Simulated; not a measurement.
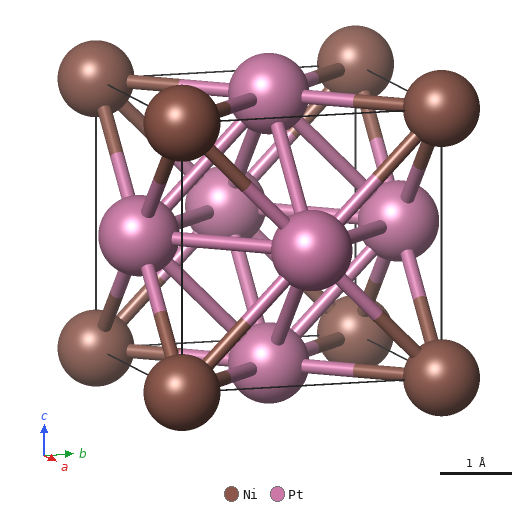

Crystal structure, ball-and-stick style, seen slightly off an axis. The parallelepiped is the conventional unit cell.

Size of the cell: a = 3.855 Å, b = 3.855 Å, c = 3.855 Å, α = 90.00°, β = 90.00°, γ = 90.00°.

What ratio of elements does the structure have?

NiPt3. The cell holds 1 Ni, 3 Pt, counting shared atoms by their share.

Determine the space group.

Pm-3m (No. 221), with Ni on 1a and Pt on 3c.

Give the prototype.

Cu₃Au (L1₂) type.

How far does the bonding extend?

The bonds build a three-dimensional framework.

The cell started as a structure listed in the Materials Project. Earlier steps of the study may have refined or changed the cell and positions. An electronic-structure calculation with the program was run on it.

At this level of theory the cell isn't at rest (compressed, at 4 GPa), so its distances can differ from those at equilibrium, the more so the softer the solid.

Run time: a run of the PBE single point behind this (4 atoms in its input) took 37 s (wall time) on one thread of Arm Neoverse V2, with a peak memory of 0.53 GiB. The host was shared, so the time is rough. The program was a development build.
